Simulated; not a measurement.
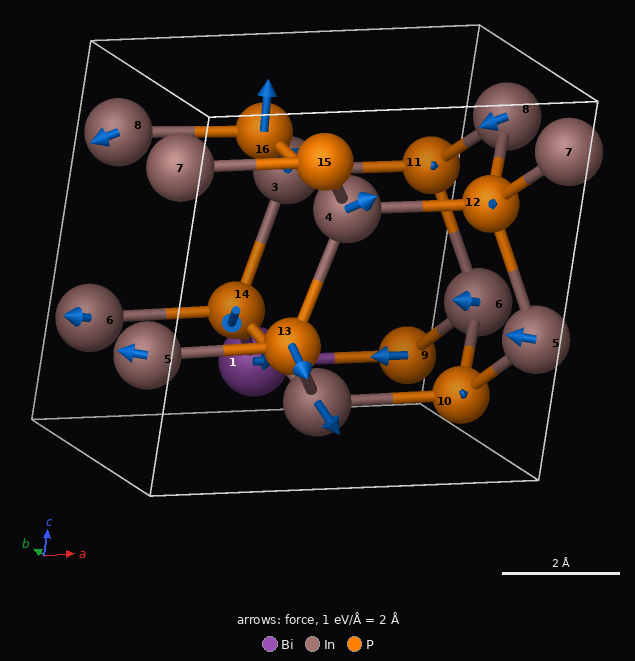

Starting geometry of a defect cell of composition In7BiP8 (cell charge +2) with the computed forces as blue arrows. Style: ball-and-stick. Shown: the cell of the calculation, slightly off an axis.

Case: Bi on a In site (b), charge +2, atoms relaxed at the host's cell.

Method: DFT PBE, scalar-relativistic, plane waves, PAW.

Input
```yaml
crystal:
  lattice:
    - [0.0, 0.0, 6.9050500627]
    - [-4.2062756591, 7.2854831521, 0.0]
    - [-4.2062756591, -7.2854831521, 0.0]
  atoms:
    - { symbol: Bi, position: [0.4948679912, 0.8333333333, 0.1666666667] }
    - { symbol: In, position: [0.5062150812, 0.3300211445, 0.160042289] }
    - { symbol: In, position: [0.5062150812, 0.839957711, 0.6699788555] }
    - { symbol: In, position: [0.5062150812, 0.3300211445, 0.6699788555] }
    - { symbol: In, position: [-0.0050888655, 0.1732414402, 0.3366207201] }
    - { symbol: In, position: [-0.0050888655, 0.6633792799, 0.3366207201] }
    - { symbol: In, position: [0.00211718, 0.1666666667, 0.8333333333] }
    - { symbol: In, position: [-0.0050888655, 0.6633792799, 0.8267585598] }
    - { symbol: P, position: [0.8901442405, 0.8333333333, 0.1666666667] }
    - { symbol: P, position: [0.8758588349, 0.3319362724, 0.1638725448] }
    - { symbol: P, position: [0.8758588349, 0.8361274552, 0.6680637276] }
    - { symbol: P, position: [0.8758588349, 0.3319362724, 0.6680637276] }
    - { symbol: P, position: [0.3694787866, 0.1853177195, 0.3426588597] }
    - { symbol: P, position: [0.3694787866, 0.6573411403, 0.3426588597] }
    - { symbol: P, position: [0.3734870768, 0.1666666667, 0.8333333333] }
    - { symbol: P, position: [0.3694787866, 0.6573411403, 0.8146822805] }
  host:
    lattice:
      - [4.2062756591, 0.0, 0.0]
      - [-2.1031378295, 3.6427415761, 0.0]
      - [0.0, 0.0, 6.9050500627]
    atoms:
      - { symbol: In, position: [0.6666666667, 0.3333333333, 0.5001684392] }
      - { symbol: In, position: [0.3333333333, 0.6666666667, 0.0001684392] }
      - { symbol: P, position: [0.6666666667, 0.3333333333, 0.8748325608] }
      - { symbol: P, position: [0.3333333333, 0.6666666667, 0.3748325608] }
total_charge: 2
basis:
  ecutwfc: 420
  xc_grid: 2
kpoints:
  mp_grid: { grid: [4, 4, 4], shift: [0.0, 0.0, 0.0] }
hamiltonian:
  xc: pbe
scf:
  occupations: { method: gaussian, width: 0.01 }
output:
  forces: true
  stress: false
  eigenvalues: true
  charged_corrections:
    defect_position: [0.50016844, 0.83333333, 0.16666667]
    epsilon: [[13.8952, 0.0, 0.0], [0.0, 13.8952, 0.0], [0.0, 0.0, 14.9082]]
  write_density: true
  write_potential: true
  elf: true
  volumetric_format: npy
relax:
  adjacent_minimum: "off"
  f_tol: 0.025
  max_steps: 45
```

Command:
```bash
dft run input.yaml --threads 4 --pin off --max-ram 8192MiB --backend cpu --events-out ev --progress --plain --runs-dir out
```

Q: What follows when this structure is relaxed?

A: It isn't relaxed: the largest force vector, on P atoms, is 0.46 eV/Å. The atoms end up moving mostly along the starting forces (cosine between the two patterns 0.95). The largest moves, 0.053 Å, are those of P13, P14 and P16. P16 goes along [0 1 2]. By element the largest moves are P 0.053 Å, In 0.029 Å, Bi 0.012 Å. The cell doesn't change. Near-neighbour distances that change, for instance: Bi1–P9 2.729 → 2.665 Å, Bi1–P13 2.707 → 2.659 Å, In2–P13 2.570 → 2.608 Å, In5–P13 2.588 → 2.619 Å. After 3 accepted moves (4 points after the start) the energy has fallen by 75.6 meV per cell of the calculation. Largest force component: 0.46 eV/Å at the start, 0.0084 eV/Å at the end. 1 step only repeated the SCF at the same geometry. Cost: 95 s on 4 threads of Arm Neoverse V1 (shared host), peak memory 1.3 GiB.

Limits of the set-up: the periodic images lie only 6.9 Å apart, so the values are limited by the cell's size; the cell is charged, on a uniform background, and energies carry no finite-size correction.
